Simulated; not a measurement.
Take the following structure.

```yaml
crystal:
  lattice:
    - [3.98108, 0.00000, 0.00000]
    - [-1.99054, 3.44772, 0.00000]
    - [0.00000, 0.00000, 18.84838]
  atoms:
    - { symbol: Cd, position: [0.00000, 0.00000, 0.00000] }
    - { symbol: Br, position: [0.33333, 0.66667, 0.91691] }
    - { symbol: Br, position: [0.00000, 0.00000, 0.74975] }
    - { symbol: Cd, position: [0.66667, 0.33333, 0.33333] }
    - { symbol: Br, position: [0.00000, 0.00000, 0.25025] }
    - { symbol: Br, position: [0.66667, 0.33333, 0.08309] }
    - { symbol: Cd, position: [0.33333, 0.66667, 0.66667] }
    - { symbol: Br, position: [0.66667, 0.33333, 0.58358] }
    - { symbol: Br, position: [0.33333, 0.66667, 0.41642] }
```

### Interpret the file: composition, symmetry and coordination.

The formula is CdBr₂. It is rhombohedral (trigonal R), space group R-3m (No. 166). In terms of structure types, this is cadmium chloride (CdCl₂) type. The cell comprises 3 formula units: 3 Cd, 6 Br. About every Cd there are six Br in an octahedral arrangement at 2.78 Å. Br bonds to three Cd in a trigonal pyramidal arrangement at 2.78 Å. The bonds build CdBr2 layers parallel to (001).

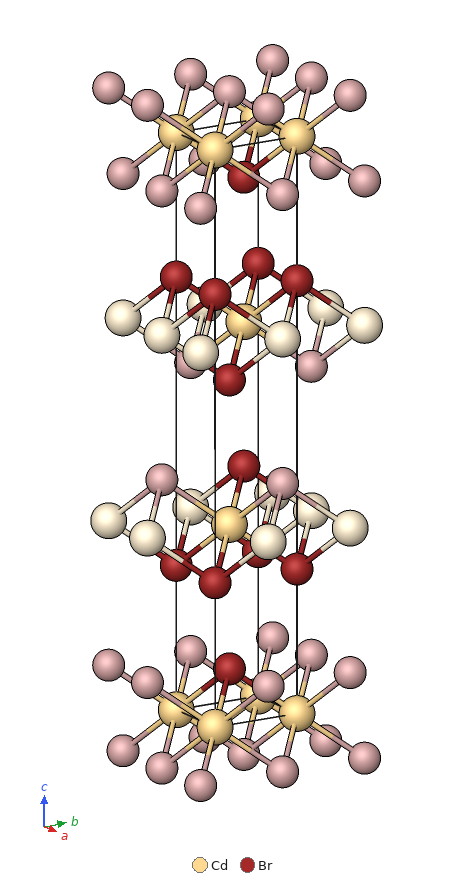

Drawn in the ball-and-stick manner and seen slightly off an axis. The box is the conventional unit cell; atoms on or close to its faces, edges and corners are drawn wherever they repeat. Neighbours across the faces are drawn wherever a bond reaches them, in fainter colours.

Starting structure: a structure as deposited in the Crystallography Open Database. Earlier steps of the study, as a rule a relaxation of our own, may have changed the cell and positions, so they can lie some per cent off the listed ones. A calculation with the program used it as input.

Run time: the PBE single point behind this (3 atoms in its input) needed 2 s of wall time on 4 threads of Intel Xeon Platinum 8375C (Ice Lake), with a peak memory of 0.49 GiB. The command was `dft run input.yaml --threads 4 --pin off --max-ram 4608MiB --backend cpu --events-out ev --progress --plain --runs-dir out`. The host was shared with other jobs. The program was a development build.
